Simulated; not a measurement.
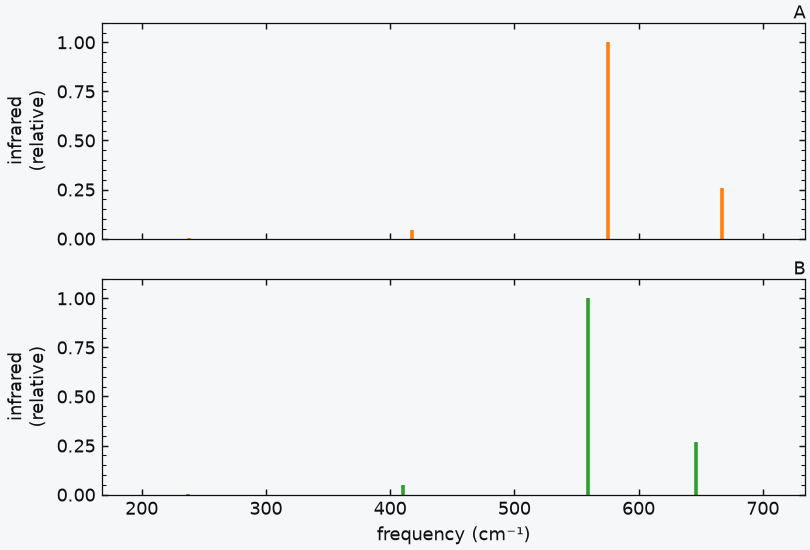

The figure compares two calculations of the infrared spectrum of the zone-centre phonons. The first is for AlGa₃N₄, space group P-43m (No. 215).

The given structure:
```cif
data_structure
_symmetry_space_group_name_H-M 'P 1'
_symmetry_Int_Tables_number 1
_cell_length_a 4.4270
_cell_length_b 4.4270
_cell_length_c 4.4270
_cell_angle_alpha 90.000
_cell_angle_beta 90.000
_cell_angle_gamma 90.000
_cell_volume 86.76
loop_
_atom_site_label
_atom_site_type_symbol
_atom_site_fract_x
_atom_site_fract_y
_atom_site_fract_z
_atom_site_occupancy
Al1 Al 0.00000 0.00000 0.00000 1
Ga1 Ga 0.50000 0.50000 0.00000 1
Ga2 Ga 0.50000 0.00000 0.50000 1
Ga3 Ga 0.00000 0.50000 0.50000 1
N1 N 0.75482 0.75482 0.24518 1
N2 N 0.75482 0.24518 0.75482 1
N3 N 0.24518 0.75482 0.75482 1
N4 N 0.24518 0.24518 0.24518 1
```

Method: infrared-active and silent optical phonons at the zone centre of an insulator with atoms at rest in the given cell, intensity summed over the level, zero macroscopic field, imaginary frequencies are negative; PAW. Level: LDA, no spin polarisation.

```csv
setting,value
wave cutoff,420 eV
k mesh,6×6×6
occupations,fixed
pressure,0 GPa
```

In the second, the cell is expanded by 2.0 % in volume, to 11.06 Å³/atom.

Question: Which of A and B is the second calculation, and what did the change do?

Answer: B. The strongest infrared line falls from 575.2 to 559.2 cm⁻¹ (−2.8 %) and the highest clear line falls from 666.8 to 646.1 cm⁻¹ (−3.1 %). The shift of the strongest infrared line amounts to a Grüneisen parameter of 1.42.

For both, limits of the calculation: response not fully shown to be converged on the k mesh.

Cost: of two timed runs behind this (LDA phonon), the shorter took 2.7 min of wall time and the longer 4.8 min, on 2 threads of Arm Neoverse V2 or Intel Xeon at 2.5 GHz (Skylake/Cascade Lake). Launch command of the longer: `dft run input.yaml --threads 2 --pin off --max-ram 7168MiB --backend cpu --events-out ev --progress --plain --runs-dir out`. The hosts were shared, and the program was a development build.
